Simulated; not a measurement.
# Field-gradient calculation of Ta₅N₆ (part 1 of 2)

- system: Ta₅N₆ (P6₃/mcm, 22 atoms in the cell)
- method: DFT, PBE, plane waves, PAW, no spin polarisation

The structure derives from an entry of the Crystallography Open Database. Some settings of this run were made unusual or wrong on purpose. Figures and captions count atoms from 1; the log counts them from 0 in places.

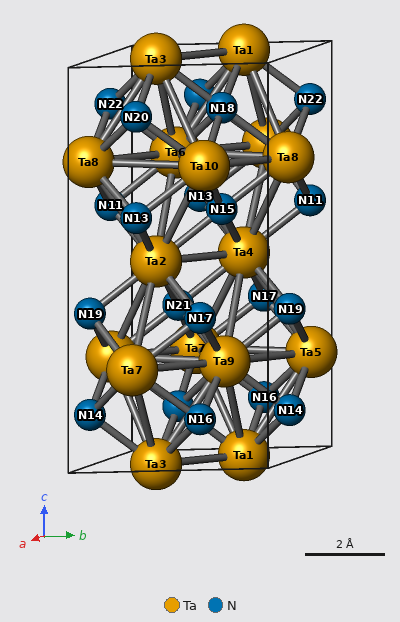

Fig. 1: The structure as given in the input (ball-and-stick view of the cell of the calculation, seen slightly off an axis; atoms are numbered from 1 in the order of the input). Near neighbours in the crystal (not all of them lie inside the picture): Ta has 6 N at 2.14 Å and 9 Ta at 2.99 to 3.13 Å; Ta has 6 N at 2.14 to 2.18 Å and 10 Ta at 2.87 to 3.13 Å; N has 5 Ta at 2.14 to 2.18 Å.

### Input file
```yaml
crystal:
  lattice:
    - [5.176, 0.0, 0.0]
    - [-2.588, 4.48254749, 0.0]
    - [0.0, 0.0, 10.353]
  atoms:
    - { symbol: Ta, position: [0.3333333333, 0.6666666667, 0.0] }
    - { symbol: Ta, position: [0.6666666667, 0.3333333333, 0.5] }
    - { symbol: Ta, position: [0.6666666667, 0.3333333333, 0.0] }
    - { symbol: Ta, position: [0.3333333333, 0.6666666667, 0.5] }
    - { symbol: Ta, position: [0.32, 0.0, 0.25] }
    - { symbol: Ta, position: [0.32, 0.32, 0.75] }
    - { symbol: Ta, position: [0.0, 0.32, 0.25] }
    - { symbol: Ta, position: [0.68, 0.0, 0.75] }
    - { symbol: Ta, position: [0.68, 0.68, 0.25] }
    - { symbol: Ta, position: [0.0, 0.68, 0.75] }
    - { symbol: "N", position: [0.34, 0.0, 0.625] }
    - { symbol: "N", position: [0.34, 0.34, 0.125] }
    - { symbol: "N", position: [0.0, 0.34, 0.625] }
    - { symbol: "N", position: [0.66, 0.0, 0.125] }
    - { symbol: "N", position: [0.66, 0.66, 0.625] }
    - { symbol: "N", position: [0.0, 0.66, 0.125] }
    - { symbol: "N", position: [0.0, 0.66, 0.375] }
    - { symbol: "N", position: [0.66, 0.66, 0.875] }
    - { symbol: "N", position: [0.66, 0.0, 0.375] }
    - { symbol: "N", position: [0.0, 0.34, 0.875] }
    - { symbol: "N", position: [0.34, 0.34, 0.375] }
    - { symbol: "N", position: [0.34, 0.0, 0.875] }
kpoints:
  mp_grid: { grid: [8, 7, 5] }
scf:
  occupations: { method: fermi_dirac, width: 0.05 }
  max_iter: 100
hamiltonian:
  xc: pbe
  pseudopotentials: { kind: paw }
output:
  forces: true
  stress: true
  populations: true
  efg:
    quadrupole_moments_barn: { Ta: 3.17, "N": 0.02044 }
    contact_densities: true
```

Run on 4 threads of AMD EPYC (Zen 5), 64 GiB of memory available, shared host.

Run as:
```bash
dft run input.yaml --threads 4 --pin off --max-ram 8192MiB --backend cpu --events-out ev --progress --plain --runs-dir out
```

### Log
```
Warning: crystal.symmetry: narrowed to the stabiliser of the k-point mesh — unitary ops 24 → 4; excluded 20 operations that carry a point of the 8×7×5 mesh (shift [0, 0, 0]) off the mesh (the run samples exactly the mesh kpoints.mp_grid names, as under crystal.symmetry.detect: false, and its converged state has the mesh's symmetry, not the crystal's; ε∞, the Born charges and the force constants of a linear response (`dielectric:` by the response, `phonons.method: dfpt`) are averaged over those of the crystal's operations that the state keeps within a tolerance, where `mesh_tensors`, `unaveraged_element` or `gamma_mean_max_change_ev_ang2` stands beside them; a row that `dielectric.field_direction` solves alone is averaged likewise, with nothing beside; a Γ-centred mesh of equal divisions is mapped onto itself by every operation and keeps the whole group, as does a half-shifted one under kpoints.further_shifts: images)
Ta: output.efg is read without spin–orbit coupling, which moves field gradients at and beside such atoms by some per cent and up to a factor of two; PAW files take it under magnetization.noncollinear and magnetization.spin_orbit
Engine: dft, x86_64-unknown-linux-gnu
Pseudopotentials: kind: paw
Pseudopotential: Ta, paw, valence charge 13, recommended cutoff 420 eV (normal), Ta.paw
Pseudopotential: N, paw, valence charge 5, recommended cutoff 420 eV (normal), N.paw
Functional definition: PBE
  parameter kappa = 0.804
  parameter beta = 0.06672455060314922
  exchange = pbe_x(kappa = kappa, mu = beta*pi^2/3)
  correlation = pbe_c(beta = beta)
Crystal: 22 atoms, lattice volume = 240.207 Å³
Basis set: ecut = 420 eV, 4733 PW (Γ), exchange–correlation on 72×72×144 points (8 copies of the dense FFT grid, shifted against one another)
Bands: 117, of which v1, the nominal top of the filled ones, is band 95 counted from 1 (94 counted from 0)
Symmetry: 4 space group operations
k-points: 87 of 280
Non-local potential: Ta, projectors of the file, l = 0: 3, l = 1: 2, l = 2: 2, l = 3: 1
Non-local potential: N, projectors of the file, l = 0: 2, l = 1: 2, l = 2: 1
PAW form: soft (Blöchl's): semilocal exchange-correlation on the pseudo side does not see the compensation charge
PAW one-centre angular grid: Ta, 590 points (default); XC on 64 Gauss nodes
PAW one-centre angular grid: N, 110 points (default); XC on 64 Gauss nodes
Initial density: superposition of atomic densities (neutral atoms: chi_scale 0, normalization atom), corrected by the library's trained network
Initial wavefunctions: pseudopotential atomic-orbital guess
Functional: x = pbe(κ = 0.804, μ = 0.2195149727645171), c = pbe(β = 0.06672455060314922)
SCF iter   1: F=—  HF=-103955.085219 eV  |F-HF|=—  |Δ(HF+E_count)|=         —  Δρ=1.20e-2  dr2=9.16e-1  ethr=1.77e-3  ⟨swp⟩=6.9  Hψ=39683  notcnv=0  defer=330
preconditioner: auto → LDOS  [metal: Δε(μ)=0.006 eV  Ē_g=9.891 eV  σ=0.050 eV  W_gap=0.03  n_scr=68 (ndim 8)  ℏωp=25.1 eV  f_vac=0.018  D(μ)=7.25/eV (n_scr^D=48)  β→1.0]
SCF iter   2: F=—  HF=-103954.990989 eV  |F-HF|=—  |Δ(HF+E_count)|=   9.42e-2  Δρ=7.95e-3  dr2=2.52e-1  ethr=4.82e-4  ⟨swp⟩=3.3  Hψ=17193  notcnv=0  defer=874
SCF iter   3: F=—  HF=-103954.939119 eV  |F-HF|=—  |Δ(HF+E_count)|=   5.19e-2  Δρ=2.25e-3  dr2=2.12e-2  ethr=1.33e-4  ⟨swp⟩=2.8  Hψ=15542  notcnv=0  defer=874
SCF iter   4: F=—  HF=-103954.935996 eV  |F-HF|=—  |Δ(HF+E_count)|=   3.12e-3  Δρ=5.02e-4  dr2=1.17e-3  ethr=1.12e-5  ⟨swp⟩=2.0  Hψ=13052  notcnv=0  defer=874
SCF iter   5: F=—  HF=-103954.935834 eV  |F-HF|=—  |Δ(HF+E_count)|=   1.62e-4  Δρ=1.08e-4  dr2=2.58e-5  ethr=6.17e-7  ⟨swp⟩=2.0  Hψ=13346  notcnv=0  defer=874
SCF iter   6: F=—  HF=-103954.935882 eV  |F-HF|=—  |Δ(HF+E_count)|=   4.80e-5  Δρ=3.21e-5  dr2=3.34e-6  ethr=1.36e-8  ⟨swp⟩=2.2  Hψ=16738  notcnv=0  defer=874
SCF iter   7: F=—  HF=-103954.935882 eV  |F-HF|=—  |Δ(HF+E_count)|=   3.10e-7  Δρ=1.01e-5  dr2=2.01e-7  ethr=1.76e-9  ⟨swp⟩=2.0  Hψ=15385  notcnv=0  defer=874
SCF iter   8: F=-103954.935882 eV  HF=-103954.935882 eV  |F-HF|=4.06e-9  |Δ(HF+E_count)|=   7.01e-8  Δρ=2.03e-6  dr2=6.02e-9  ethr=5.26e-11  ⟨swp⟩=14.7  Hψ=48202  notcnv=0
SCF 1 converged in 8 iterations: F = -103954.935882 eV  dr2 = 6.02e-9
  greatest PAW one-centre occupation: 0.999 electrons in one spin orbital (limit 2), on the Ta atom at site 8 (counted from 0), in its partial waves of l = 0
```

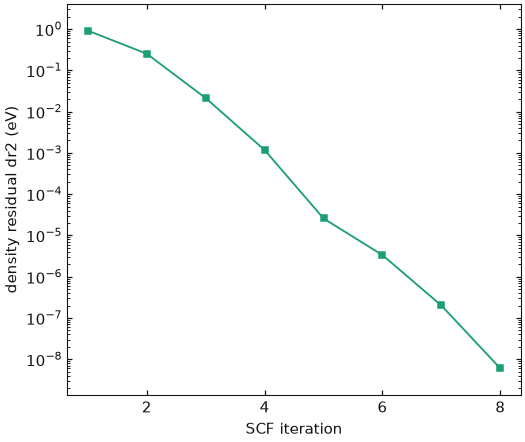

Fig. 2: Convergence of the self-consistent field: density residual dr2 against the SCF iteration. The residual falls at every step.

```
SCF converged after 8 iterations
Free energy (F): -103954.935882 eV
Harris-Foulkes:  -103954.935882 eV  (|F-HF|=4.06e-9)
Internal energy: -103954.873464 eV  (E = F + TS)
E sigma→0 (E₀):  -103954.904673 eV
Entropy (-TS):   -0.062418 eV (-2.837 meV/atom)
Fermi energy:    19.073344 eV
--- Per-component energies (eV) ---
  E_band       = -751.252508
  E_kinetic    = 5266.919381
  E_local      = -7796.679470  (includes V_loc(G=0)·N_el)
  E_nonlocal   = 692.995942
  E_hartree    = 2716.172550
  E_xc         = -2921.979124
  E_vxc        = -2979.333261  (∫ρ·V_xc dr)
  E_paw        = -85499.121322  (= ΣΔE_a)
  E_vpaw       = -1367.503520  (= ΣTr[D̂ρ^β])
  E_aug_tail   = 0.002892  (compensation charges beyond the density's cutoff)
  E_ewald      = -16413.184313
  E_smearing   = -0.062418  (= −TS)
  E_closure    = -0.000000  (closes the sum)
  Σ components = -103954.935882   (vs F -103954.935882, Δ=0.00e0)
--- Forces (eV/Å), atoms counted from 1 ---
  atom   1  Ta     0.01446894    -0.00612774     0.00074589
  atom   2  Ta    -0.01446894     0.00612774     0.00074589
  atom   3  Ta    -0.01446894     0.00612774    -0.00074589
  atom   4  Ta     0.01446894    -0.00612774    -0.00074589
  atom   5  Ta     0.81671117     0.00302568     0.00000000
  atom   6  Ta     0.40833752     0.71267277     0.00000000
  atom   7  Ta    -0.40181234     0.71128375     0.00000000
  atom   8  Ta    -0.81671117    -0.00302568     0.00000000
  atom   9  Ta    -0.40833752    -0.71267277     0.00000000
  atom  10  Ta     0.40181234    -0.71128375     0.00000000
  atom  11  N      0.06416580     0.00066560    -0.83248499
  atom  12  N      0.03376392     0.05793448    -0.82959056
  atom  13  N     -0.03111675     0.05592700    -0.83012784
  atom  14  N     -0.06416580    -0.00066560    -0.83248499
  atom  15  N     -0.03376392    -0.05793448    -0.82959056
  atom  16  N      0.03111675    -0.05592700    -0.83012784
  atom  17  N      0.03111675    -0.05592700     0.83012784
  atom  18  N     -0.03376392    -0.05793448     0.82959056
  atom  19  N     -0.06416580    -0.00066560     0.83248499
  atom  20  N     -0.03111675     0.05592700     0.83012784
  atom  21  N      0.03376392     0.05793448     0.82959056
  atom  22  N      0.06416580     0.00066560     0.83248499
  max |Σ_I F_I| component: 5.55e-16 eV/Å
--- Stress (GPa, compression-positive) ---
        8.266023      -0.028347       0.000000
       -0.028347       8.247426       0.000000
        0.000000       0.000000       9.973219
  P = ⅓ Tr σ = 8.8289 GPa (88.289 kbar)
```

Of two timed runs behind this (inputs of 22 atoms), the shorter took 6 s of wall time and the longer 15 s, on 4 threads of AMD EPYC 9R45 (Zen 5). The machines were shared, and the program was a development build.
